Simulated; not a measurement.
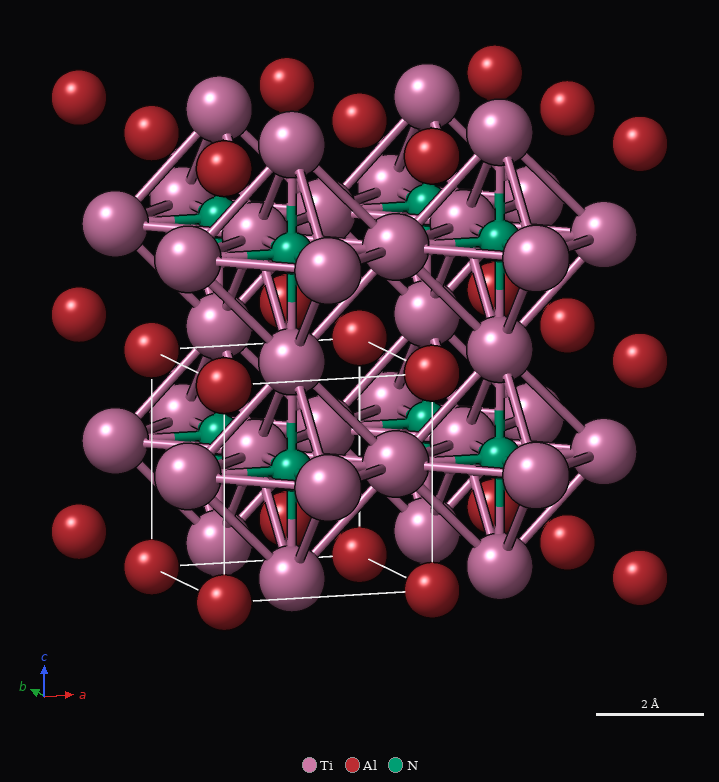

Fig. 1: The starting structure (ball-and-stick view of the cell of the calculation, repeated 2 × 2 × 2, seen slightly off an axis).

## Geometry relaxation of Ti₃AlN (part 1 of 2)

System: Ti₃AlN (Pm-3m, 5 atoms in the cell).
Method: DFT PBE, scalar-relativistic, plane waves, PAW, no spin polarisation.

The structure derives from a Materials Project entry. It belongs to a series of runs on one base structure; here: dispersion relaxed: none.

Log:
```
Engine: dft, x86_64-unknown-linux-gnu
Pseudopotentials: kind: paw
Pseudopotential: Ti, paw, valence charge 12, recommended cutoff 420 eV (normal), Ti.paw
Pseudopotential: Al, paw, valence charge 3, recommended cutoff 420 eV (normal), Al.paw
Pseudopotential: N, paw, valence charge 5, recommended cutoff 420 eV (normal), N.paw
Functional definition: PBE
  parameter kappa = 0.804
  parameter beta = 0.06672455060314922
  exchange = pbe_x(kappa = kappa, mu = beta*pi^2/3)
  correlation = pbe_c(beta = beta)
Crystal: 5 atoms, lattice volume = 69.782 Å³
Basis set: ecut = 420 eV, 1357 PW (Γ), exchange–correlation on 60×60×60 points (8 copies of the dense FFT grid, shifted against one another)
Bands: 27, of which v1, the nominal top of the filled ones, is band 22 counted from 1 (21 counted from 0)
Symmetry: 48 space group operations
Space group: Pm-3m (ITA 221), of the structure as read, at distance tolerance 4.1e-5 Å
k-points: 56 of 1000
Non-local potential: Ti, projectors of the file, l = 0: 3, l = 1: 2, l = 2: 3, l = 3: 1
Non-local potential: Al, projectors of the file, l = 0: 2, l = 1: 2, l = 2: 1
Non-local potential: N, projectors of the file, l = 0: 2, l = 1: 2, l = 2: 1
PAW form: soft (Blöchl's): semilocal exchange-correlation on the pseudo side does not see the compensation charge
PAW one-centre angular grid: Ti, 590 points (default); XC on 64 Gauss nodes
PAW one-centre angular grid: Al, 110 points (default); XC on 64 Gauss nodes
PAW one-centre angular grid: N, 110 points (default); XC on 64 Gauss nodes
Initial density: superposition of atomic densities (neutral atoms: chi_scale 0, normalization atom), corrected by the library's trained network
Initial wavefunctions: pseudopotential atomic-orbital guess
Functional: x = pbe(κ = 0.804, μ = 0.2195149727645171), c = pbe(β = 0.06672455060314922)
SCF iter   1: F=—  HF=-8425.261881 eV  |F-HF|=—  |Δ(HF+E_count)|=         —  Δρ=5.37e-3  dr2=1.34e-2  ethr=1.77e-3  ⟨swp⟩=4.7  Hψ=6354  notcnv=0
preconditioner: auto → Kerker (q_TF=auto, 2.526 Å⁻¹)  [metal: Δε(μ)=0.016 eV  Ē_g=5.488 eV  σ=0.100 eV  W_gap=0.09  n_scr=18 (ndim 8)  ℏωp=19.9 eV  f_vac=0.000  D(μ)=3.97/eV (n_scr^D=32)]
SCF iter   2: F=—  HF=-8425.257453 eV  |F-HF|=—  |Δ(HF+E_count)|=   4.43e-3  Δρ=2.22e-3  dr2=2.46e-3  ethr=3.04e-5  ⟨swp⟩=2.5  Hψ=2631  notcnv=0
SCF iter   3: F=—  HF=-8425.256756 eV  |F-HF|=—  |Δ(HF+E_count)|=   6.97e-4  Δρ=5.83e-4  dr2=2.61e-4  ethr=5.60e-6  ⟨swp⟩=2.5  Hψ=2709  notcnv=0
SCF iter   4: F=—  HF=-8425.256709 eV  |F-HF|=—  |Δ(HF+E_count)|=   4.69e-5  Δρ=1.97e-4  dr2=3.51e-5  ethr=5.93e-7  ⟨swp⟩=2.1  Hψ=1877  notcnv=0
SCF iter   5: F=—  HF=-8425.256544 eV  |F-HF|=—  |Δ(HF+E_count)|=   1.66e-4  Δρ=3.75e-5  dr2=8.53e-7  ethr=7.97e-8  ⟨swp⟩=2.0  Hψ=2001  notcnv=0
SCF iter   6: F=—  HF=-8425.256543 eV  |F-HF|=—  |Δ(HF+E_count)|=   6.04e-8  Δρ=1.37e-5  dr2=1.01e-7  ethr=2.27e-10  ⟨swp⟩=9.4  Hψ=9766  notcnv=0
SCF iter   7: F=-8425.256543 eV  HF=-8425.256543 eV  |F-HF|=1.42e-9  |Δ(HF+E_count)|=   2.68e-8  Δρ=3.20e-6  dr2=5.67e-9  ethr=2.27e-10  ⟨swp⟩=7.6  Hψ=8185  notcnv=0
SCF 1 converged in 7 iterations: F = -8425.256543 eV  dr2 = 5.67e-9
  greatest PAW one-centre occupation: 0.999 electrons in one spin orbital (limit 2), on the Ti atom at site 1 (counted from 0), in its partial waves of l = 0
relax step   1: F+E_penalty+E_count = -8425.25654345 eV  Δ(F+E_penalty+E_count) = +0.000e0 eV  max|allowed force component| = 1.371e-28 eV/Å  Δτ_max = 0.0000 Å  P = +1.163 GPa  Ω = 69.782 Å³  (7 SCF iters, dr2 threshold 1.00e-7 eV, accepted)
Crystal: 5 atoms, lattice volume = 70.318 Å³
Initial density: handed on by an earlier stage of this run
Initial wavefunctions: those handed on with the density
iter 1 solved again at ethr=1.75e-6 eV; its pass at ethr=3.10e-3 eV (dr2=7.71e-4 eV) is discarded
SCF iter   1: F=—  HF=-8425.258120 eV  |F-HF|=—  |Δ(HF+E_count)|=         —  Δρ=9.22e-4  dr2=7.66e-4  ethr=1.75e-6  ⟨swp⟩=2.7  Hψ=8809  notcnv=0
preconditioner: auto → Kerker (q_TF=auto, 2.523 Å⁻¹)  [metal: Δε(μ)=0.012 eV  Ē_g=5.461 eV  σ=0.100 eV  W_gap=0.07  n_scr=18 (ndim 8)  ℏωp=19.8 eV  f_vac=0.000  D(μ)=4.09/eV (n_scr^D=32)]
SCF iter   2: F=—  HF=-8425.257969 eV  |F-HF|=—  |Δ(HF+E_count)|=   1.51e-4  Δρ=1.88e-4  dr2=4.98e-5  ethr=1.74e-6  ⟨swp⟩=2.0  Hψ=1859  notcnv=0
SCF iter   3: F=—  HF=-8425.257793 eV  |F-HF|=—  |Δ(HF+E_count)|=   1.76e-4  Δρ=9.42e-5  dr2=1.11e-5  ethr=1.13e-7  ⟨swp⟩=2.0  Hψ=1814  notcnv=0
iter 4 did not close the SCF: its close was put off for the readings that it lacked (scf_convergence_deferred on its scf_iter line)
SCF iter   4: F=-8425.257789 eV  HF=-8425.257789 eV  |F-HF|=3.56e-7  |Δ(HF+E_count)|=   3.05e-6  Δρ=1.86e-5  dr2=4.76e-7  ethr=2.53e-8  ⟨swp⟩=2.0  Hψ=1962  notcnv=0
iter 5 did not close the SCF: its close was put off for the readings that it lacked (scf_convergence_deferred on its scf_iter line)
SCF iter   5: F=-8425.257789 eV  HF=-8425.257789 eV  |F-HF|=1.14e-8  |Δ(HF+E_count)|=   1.41e-7  Δρ=6.79e-6  dr2=2.28e-8  ethr=1.08e-9  ⟨swp⟩=2.0  Hψ=1981  notcnv=0
SCF iter   6: F=-8425.257789 eV  HF=-8425.257789 eV  |F-HF|=4.82e-10  |Δ(HF+E_count)|=   2.91e-9  Δρ=1.11e-6  dr2=8.07e-10  ethr=5.18e-11  ⟨swp⟩=4.4  Hψ=7912  notcnv=0
SCF 2 converged in 6 iterations: F = -8425.257789 eV  dr2 = 8.07e-10
  greatest PAW one-centre occupation: 0.999 electrons in one spin orbital (limit 2), on the Ti atom at site 2 (counted from 0), in its partial waves of l = 0
relax step   2: F+E_penalty+E_count = -8425.25778935 eV  Δ(F+E_penalty+E_count) = -1.246e-3 eV  max|allowed force component| = 5.980e-29 eV/Å  Δτ_max = 0.0000 Å  P = -0.102 GPa  Ω = 70.318 Å³  energy of the carried Pulay correction = -5.144e-4 eV  (6 SCF iters, dr2 threshold 5.00e-7 eV, accepted)
Crystal: 5 atoms, lattice volume = 70.275 Å³
iter 1 solved again at ethr=1.31e-8 eV; its pass at ethr=3.10e-3 eV (dr2=5.78e-6 eV) is discarded
SCF iter   1: F=—  HF=-8425.258014 eV  |F-HF|=—  |Δ(HF+E_count)|=         —  Δρ=7.90e-5  dr2=5.71e-6  ethr=1.31e-8  ⟨swp⟩=2.8  Hψ=8642  notcnv=0
preconditioner: auto → Kerker (q_TF=auto, 2.523 Å⁻¹)  [metal: Δε(μ)=0.010 eV  Ē_g=5.472 eV  σ=0.100 eV  W_gap=0.05  n_scr=18 (ndim 8)  ℏωp=19.8 eV  f_vac=0.000  D(μ)=4.08/eV (n_scr^D=32)]
SCF iter   2: F=—  HF=-8425.257845 eV  |F-HF|=—  |Δ(HF+E_count)|=   1.69e-4  Δρ=1.38e-5  dr2=2.40e-7  ethr=1.30e-8  ⟨swp⟩=2.0  Hψ=2493  notcnv=0
SCF iter   3: F=—  HF=-8425.257845 eV  |F-HF|=—  |Δ(HF+E_count)|=   2.91e-8  Δρ=7.38e-6  dr2=6.74e-8  ethr=5.46e-10  ⟨swp⟩=2.0  Hψ=1693  notcnv=0
iter 4 did not close the SCF: its close was put off for the readings that it lacked (scf_convergence_deferred on its scf_iter line)
SCF iter   4: F=-8425.257845 eV  HF=-8425.257845 eV  |F-HF|=2.93e-9  |Δ(HF+E_count)|=   1.74e-8  Δρ=1.58e-6  dr2=3.75e-9  ethr=1.53e-10  ⟨swp⟩=2.0  Hψ=1953  notcnv=0
iter 5 did not close the SCF: its close was put off for the readings that it lacked (scf_convergence_deferred on its scf_iter line)
SCF iter   5: F=-8425.257845 eV  HF=-8425.257845 eV  |F-HF|=1.04e-10  |Δ(HF+E_count)|=   1.13e-9  Δρ=6.09e-7  dr2=1.92e-10  ethr=8.53e-12  ⟨swp⟩=2.0  Hψ=1985  notcnv=0
SCF iter   6: F=-8425.257845 eV  HF=-8425.257845 eV  |F-HF|=5.46e-12  |Δ(HF+E_count)|=  2.18e-11  Δρ=1.21e-7  dr2=6.71e-12  ethr=1.00e-12  ⟨swp⟩=3.6  Hψ=6923  notcnv=0
SCF 3 converged in 6 iterations: F = -8425.257845 eV  dr2 = 6.71e-12
relax step   3: F+E_penalty+E_count = -8425.25784511 eV  Δ(F+E_penalty+E_count) = -5.576e-5 eV  max|allowed force component| = 8.612e-30 eV/Å  Δτ_max = 0.0000 Å  P = -0.001 GPa  Ω = 70.275 Å³  energy of the carried Pulay correction = -4.727e-4 eV  (6 SCF iters, accepted)
Initial wavefunctions: pseudopotential atomic-orbital guess (no wavefunctions were taken with the density)
iter 1 solved again at ethr=2.57e-8 eV; its pass at ethr=3.10e-3 eV (dr2=1.13e-5 eV) is discarded
SCF iter   1: F=—  HF=-8425.258493 eV  |F-HF|=—  |Δ(HF+E_count)|=         —  Δρ=5.03e-5  dr2=1.60e-7  ethr=2.57e-8  ⟨swp⟩=3.5  Hψ=10188  notcnv=0
preconditioner: auto → Kerker (q_TF=auto, 2.523 Å⁻¹)  [metal: Δε(μ)=0.010 eV  Ē_g=5.471 eV  σ=0.100 eV  W_gap=0.06  n_scr=18 (ndim 8)  ℏωp=19.8 eV  f_vac=0.000  D(μ)=4.08/eV (n_scr^D=32)]
SCF iter   2: F=—  HF=-8425.258326 eV  |F-HF|=—  |Δ(HF+E_count)|=   1.67e-4  Δρ=2.42e-5  dr2=3.71e-8  ethr=3.65e-10  ⟨swp⟩=2.1  Hψ=2809  notcnv=0
SCF iter   3: F=—  HF=-8425.258327 eV  |F-HF|=—  |Δ(HF+E_count)|=   6.53e-7  Δρ=1.15e-5  dr2=6.84e-9  ethr=8.43e-11  ⟨swp⟩=2.0  Hψ=1680  notcnv=0
SCF iter   4: F=—  HF=-8425.258327 eV  |F-HF|=—  |Δ(HF+E_count)|=   1.86e-7  Δρ=4.11e-7  dr2=5.50e-11  ethr=1.56e-11  ⟨swp⟩=2.0  Hψ=1933  notcnv=0
iter 5 did not close the SCF: its close was put off for the readings that it lacked (scf_convergence_deferred on its scf_iter line)
SCF iter   5: F=-8425.258327 eV  HF=-8425.258327 eV  |F-HF|=1.09e-11  |Δ(HF+E_count)|=  5.64e-11  Δρ=1.23e-7  dr2=1.39e-11  ethr=1.00e-12  ⟨swp⟩=1.0  Hψ=1512  notcnv=0
iter 6 did not close the SCF: its close was put off for the readings that it lacked (scf_convergence_deferred on its scf_iter line)
SCF iter   6: F=-8425.258327 eV  HF=-8425.258327 eV  |F-HF|=3.64e-12  |Δ(HF+E_count)|=  1.82e-12  Δρ=3.55e-8  dr2=1.20e-12  ethr=1.00e-12  ⟨swp⟩=1.0  Hψ=1512  notcnv=0
iter 7 did not close the SCF: its close was put off for the readings that it lacked (scf_convergence_deferred on its scf_iter line)
SCF iter   7: F=-8425.258327 eV  HF=-8425.258327 eV  |F-HF|=1.82e-12  |Δ(HF+E_count)|=    0.00e0  Δρ=1.24e-8  dr2=9.31e-14  ethr=1.00e-12  ⟨swp⟩=1.0  Hψ=1512  notcnv=0
iter 8 did not close the SCF: its close was put off for the readings that it lacked (scf_convergence_deferred on its scf_iter line)
SCF iter   8: F=-8425.258327 eV  HF=-8425.258327 eV  |F-HF|=0.00e0  |Δ(HF+E_count)|=  1.82e-12  Δρ=5.58e-9  dr2=1.57e-14  ethr=1.00e-12  ⟨swp⟩=1.0  Hψ=1512  notcnv=0
SCF iter   9: F=-8425.258327 eV  HF=-8425.258327 eV  |F-HF|=3.64e-12  |Δ(HF+E_count)|=  1.82e-12  Δρ=2.12e-9  dr2=1.33e-15  ethr=1.00e-12  ⟨swp⟩=2.0  Hψ=4485  notcnv=0
SCF 4 converged in 9 iterations: F = -8425.258327 eV  dr2 = 1.33e-15
relax step   4: F+E_penalty+E_count = -8425.25832686 eV  Δ(F+E_penalty+E_count) = -4.817e-4 eV  max|allowed force component| = 1.049e-29 eV/Å  Δτ_max = 0.0000 Å  P = +0.008 GPa  Ω = 70.275 Å³  stress off target by 8.20e-3 GPa  SCF on the basis re-selected at this cell (its energy is not comparable with the rows above)  (9 SCF iters)
```

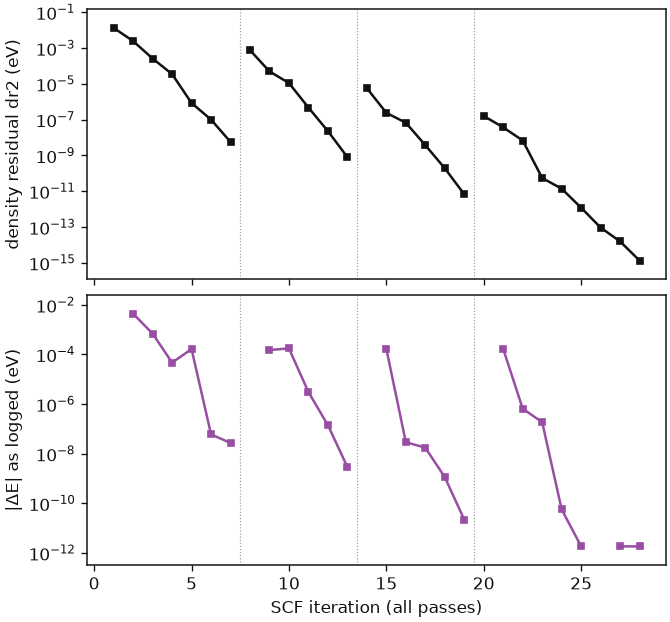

Fig. 2: Convergence of the self-consistent field: density residual dr2 and size of the energy change against the SCF iteration. The dotted lines part the SCF passes of the relaxation: geometry steps, rejected trials and re-solves on a re-selected basis. The passes take 7, 6, 6 and 9 iterations.

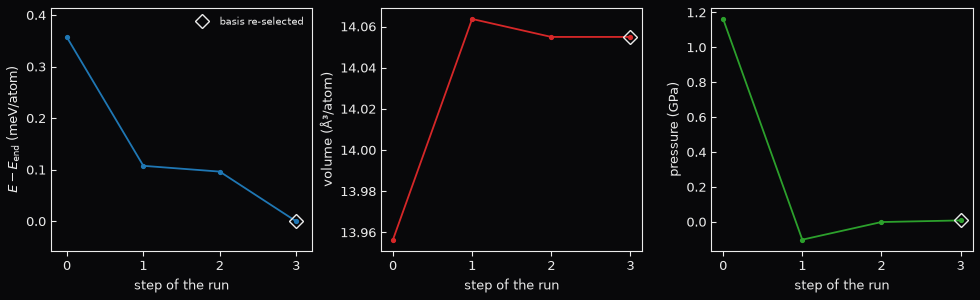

Fig. 3: Progress of the relaxation, step by step (the first geometry is step 0 here and step 1 in the log). No atom moves by more than 0.005 Å relative to the cell. The volume changes by +0.7 %, with a = b = c 4.117 → 4.127 Å (+0.2 %). Distances before and after: Ti1–Ti2 2.911 → 2.918 Å, Ti1–N5 2.059 → 2.063 Å. The space group stays Pm-3m (No. 221). After 2 geometry steps the energy has fallen by 0.3 meV per atom. All forces vanish by symmetry, so only the cell relaxes. Pressure: 1.16 GPa at the start and 0.01 GPa at the end. A last SCF at the same geometry on a re-selected plane-wave basis shifts the energy by −0.1 meV per atom. (Atoms are counted from 1 in the order of the input.)

Timing: the PBE cell relaxation behind this (5 atoms in its input) took 25 s (wall time) on one thread of Intel Xeon Platinum 8488C (Sapphire Rapids), with a peak memory of 0.47 GiB. Launch command: `dft run input.yaml --threads 1 --pin off --max-ram 2560MiB --backend cpu --events-out ev --progress --plain --runs-dir out`. The host was shared with other jobs. The program was a development build.
